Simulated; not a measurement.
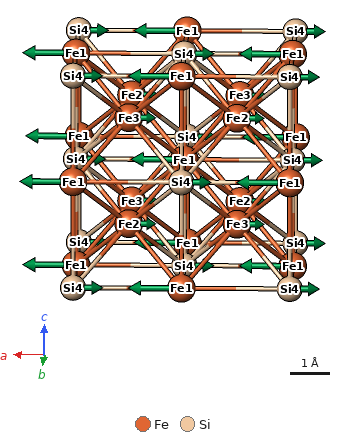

The lowest optical mode of solid Fe₃Si, space group Fm-3m (No. 225), at the zone centre. The green arrows give the relative displacements of the atoms. A ball-and-stick model of the conventional cell (4 times the calculation's cell), seen from a free direction. Lengths and directions refer to the drawn axes.

Theory: DFT PBE, scalar-relativistic, plane waves, PAW.

The input:
```yaml
crystal:
  lattice:
    - [0.0, 2.7999331681, 2.7999331681]
    - [2.7999331681, 0.0, 2.7999331681]
    - [2.7999331681, 2.7999331681, 0.0]
  atoms:
    - { symbol: Fe, position: [0.5, 0.5, 0.5], spin: 2.76 }
    - { symbol: Fe, position: [0.25, 0.25, 0.25], spin: 1.4 }
    - { symbol: Fe, position: [0.75, 0.75, 0.75], spin: 1.4 }
    - { symbol: Si, position: [0.0, 0.0, 0.0] }
basis:
  ecutwfc: 420
kpoints:
  mp_grid: { grid: [14, 14, 14] }
hamiltonian:
  xc: pbe
scf:
  occupations: { method: gaussian, width: 0.2 }
output:
  eigenvalues: true
  populations: true
magnetization:
  spin_polarized: true
phonons:
  method: dfpt
  eigenvectors: true
```

Command:
```bash
dft run input.yaml --threads 1 --pin off --max-ram 2560MiB --backend cpu --events-out ev --progress --plain --runs-dir out
```

The frequencies depend somewhat on the k-mesh and the smearing.

Question: Is this crystal at a minimum with respect to the drawn distortion?

Answer: Yes: this softest mode has a real frequency, and so have all others here. That speaks for this wave vector alone: the rest of the zone isn't judged here. This is the T₁u mode (triply degenerate; one member of the set is drawn) at 7.68 THz, the lowest optical level, infrared-active by symmetry. The Fe (4b) sublattice moves against the Si and Fe (8c) sublattices, along a; the kinetic energy is shared as Fe 92 %, Si 8 %. In this calculation the crystal has no gap, so free carriers would screen its infrared response.

Timing: the PBE phonon run behind this took 20 min (wall time) on one thread of Intel Xeon at 2.5 GHz (Skylake/Cascade Lake), with a peak memory of 1.6 GiB. The host was shared, so the time is rough. The program was a development build.
